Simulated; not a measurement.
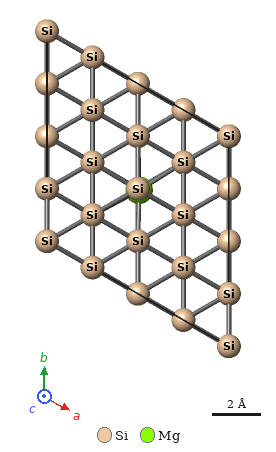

This is the input geometry for a relaxation of a defect cell of composition MgSi32 (cell charge +2). The picture is a ball-and-stick view of the cell of the calculation, seen along the c axis.

Case: Mg interstitial, charge +2, atoms relaxed.

The calculation used DFT PBE, scalar-relativistic, plane waves, PAW.

The input:
```yaml
crystal:
  lattice:
    - [5.470093659, -5.470093659, -5.470093659]
    - [-5.470093659, -5.470093659, 5.470093659]
    - [-5.470093659, 5.470093659, -5.470093659]
  atoms:
    - { symbol: Si, position: [0.5, 0.75, 0.0] }
    - { symbol: Si, position: [0.5, 0.0, 0.75] }
    - { symbol: Si, position: [0.5, 0.25, 0.5] }
    - { symbol: Si, position: [0.25, 0.75, 0.25] }
    - { symbol: Si, position: [0.5, 0.5, 0.25] }
    - { symbol: Si, position: [0.25, 0.0, 0.0] }
    - { symbol: Si, position: [0.25, 0.25, 0.75] }
    - { symbol: Si, position: [0.0, 0.75, 0.5] }
    - { symbol: Si, position: [0.25, 0.5, 0.5] }
    - { symbol: Si, position: [0.0, 0.0, 0.25] }
    - { symbol: Si, position: [0.0, 0.25, 0.0] }
    - { symbol: Si, position: [0.75, 0.75, 0.75] }
    - { symbol: Si, position: [0.0, 0.5, 0.75] }
    - { symbol: Si, position: [0.75, 0.0, 0.5] }
    - { symbol: Si, position: [0.75, 0.25, 0.25] }
    - { symbol: Si, position: [0.75, 0.5, 0.0] }
    - { symbol: Si, position: [0.25, 0.75, 0.0] }
    - { symbol: Si, position: [0.25, 1.0, 0.75] }
    - { symbol: Si, position: [0.25, 0.25, 0.5] }
    - { symbol: Si, position: [0.0, 0.75, 0.25] }
    - { symbol: Si, position: [0.25, 0.5, 0.25] }
    - { symbol: Si, position: [1.0, 1.0, 1.0] }
    - { symbol: Si, position: [0.0, 0.25, 0.75] }
    - { symbol: Si, position: [0.75, 0.75, 0.5] }
    - { symbol: Si, position: [0.0, 0.5, 0.5] }
    - { symbol: Si, position: [0.75, 1.0, 0.25] }
    - { symbol: Si, position: [0.75, 0.25, 0.0] }
    - { symbol: Si, position: [0.5, 0.75, 0.75] }
    - { symbol: Si, position: [0.75, 0.5, 0.75] }
    - { symbol: Si, position: [0.5, 1.0, 0.5] }
    - { symbol: Si, position: [0.5, 0.25, 0.25] }
    - { symbol: Si, position: [0.5, 0.5, 0.0] }
    - { symbol: Mg, position: [0.5061337155, 0.496099977, 0.5129661686] }
total_charge: 2
basis:
  ecutwfc: 420
  xc_grid: 2
kpoints:
  mp_grid: { grid: [2, 2, 2], shift: [0.5, 0.5, 0.5] }
hamiltonian:
  xc: pbe
scf:
  occupations: { method: gaussian, width: 0.02 }
output:
  forces: true
  stress: false
  eigenvalues: true
  write_density: true
  write_potential: true
  elf: true
  volumetric_format: npy
relax:
  adjacent_minimum: "off"
  f_tol: 0.02
  max_steps: 60
```

Command:
```bash
dft run input.yaml --threads 4 --pin off --max-ram 10240MiB --backend cpu --events-out ev --progress --plain --runs-dir out
```

Question: What does the optimiser find from here?

Answer: The largest moves, 0.15 Å, are those of Si3 and Si12. Si3 goes along −b. By element the largest moves are Si 0.15 Å, Mg 0.13 Å. The cell doesn't change. Near-neighbour distances that change, for instance: Si3–Mg33 2.274 → 2.512 Å, Si12–Mg33 2.324 → 2.512 Å, Si29–Mg33 2.610 → 2.778 Å, Si9–Mg33 2.402 → 2.512 Å. Bond angles that change, for instance: Si21–Si9–Mg33 73.7° → 68.2°, Si3–Si31–Si5 109.5° → 114.1°, Si31–Si3–Mg33 72.8° → 68.2°. Over 3 accepted moves (4 points after the start) the energy falls by 0.831 eV per cell of the calculation. The largest force component goes from 1.9 to 0.0025 eV/Å. 1 step only repeated the SCF at the same geometry.

The end point in the same view:

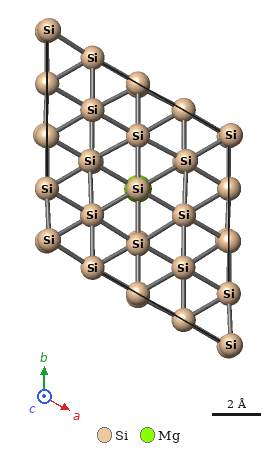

Limits of the set-up: the cell is charged, on a uniform background, and energies carry no finite-size correction.

Run time: a run of the PBE relaxation behind this (33 atoms in its input) took 60 s of wall time on 4 threads of Arm Neoverse V1, with a peak memory of 1.5 GiB. The host was shared, so the time is rough. The program was a development build.
